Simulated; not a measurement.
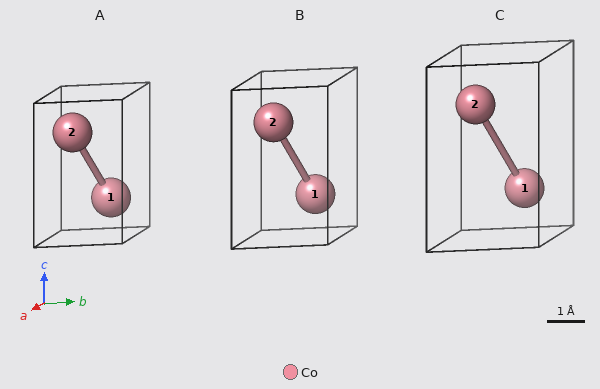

3 geometries from one relaxation of crystalline Co (a generated structure, set up in P6_3/mmc) (coarse preliminary run), in shuffled order. Style: ball-and-stick. Shown: the cell of the calculation, slightly off an axis.

Case: Sr → Co on all its sites, cell and atoms relaxed.

All numbers below come from an electronic-structure code, DFT PBE, scalar-relativistic, plane waves, PAW. Settings: plane-wave cutoff 420 eV; k-point mesh 9 × 9 × 4; occupations gaussian; smearing width 0.1 eV; collinear spin; cell and atoms relaxed; force threshold 0.05 eV/Å; at most 60 steps.

Order the frames from highest to lowest energy.

Answer. C, B, A. They are steps 0, 3, 8, at +1970 meV per atom, +379 meV per atom relative to the last. The energy falls by 1970 meV per atom in 7 accepted moves (8 points after the start). All forces vanish by symmetry, so only the cell relaxes. Pressure: −26.73 GPa at the start and −0.04 GPa at the end. At 1 point the geometry stayed and the basis and grid were re-selected for the new cell (energy shift of 4.2 meV per atom at most each time). No atom moves by more than 0.005 Å relative to the cell. Cell: a = b 3.158 → 2.487 Å (−21.2 %), c 5.190 → 4.042 Å (−22.1 %). Volume −51.7 %. Near-neighbour distances that change, for instance: Co1–Co2 3.172 → 2.479 Å, Co1–Co1 3.158 → 2.487 Å. The space group stays P6_3/mmc (No. 194).

Time and hardware: the PBE cell relaxation behind this (2 atoms in its input) took 76 s (wall time) on one thread of Arm Neoverse N1. Command: `dft run input.yaml --threads 1 --pin off --max-ram 1331MiB --backend cpu --events-out ev --progress --plain --runs-dir out`. The host was shared, and the program was a development build.
